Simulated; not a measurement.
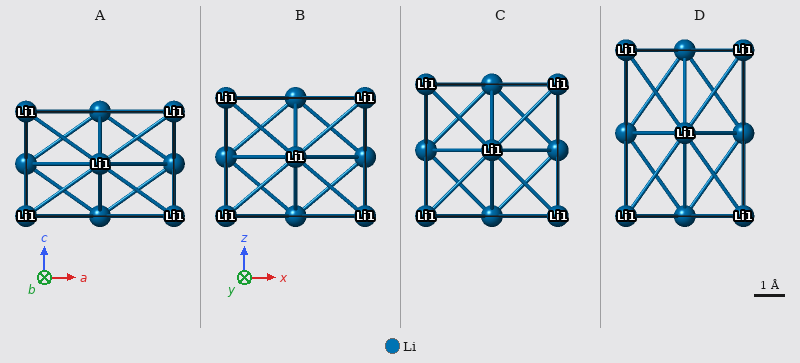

A scan of solid Li (Fm-3m) along one coordinate. x, y and z are the Cartesian axes of the input. Style: ball-and-stick. Shown: the conventional cell (4 times the calculation's cell), along the b axis. Lengths and directions refer to the drawn axes.

All numbers below come from DFT PBE+D3(BJ), scalar-relativistic, plane waves, PAW. (plane-wave cutoff 420 eV; k-point mesh 20 × 20 × 20; occupations gaussian; smearing width 0.15 eV; no spin polarisation). Energies (free energies at the smearing named) are counted from the cell as listed in its source, which wasn't relaxed.

> What is being scanned?

The ratio of the cell's length along z to its lengths across, counted as 1 for the reference, is changed at fixed volume (a tetragonal or Bain path), with the atoms kept at their fractional coordinates. In the frames the relative ratio is 0.707 (A), 0.85 (B), 1.00 (C), 1.414 (D). Their energies are 1.4 meV/atom, 1.3 meV/atom, 0.0 meV/atom, 53.8 meV/atom.

Timing: 9 of the runs behind this (PBE+D3(BJ) single point) took 1.7 to 5.3 s of wall time each (median 4 s), on one thread (processor not recorded). Launch command: `dft run input.yaml --threads 1 --pin off --max-ram 1228MiB --backend cpu --events-out ev --progress --plain --runs-dir out`. The program was a development build.
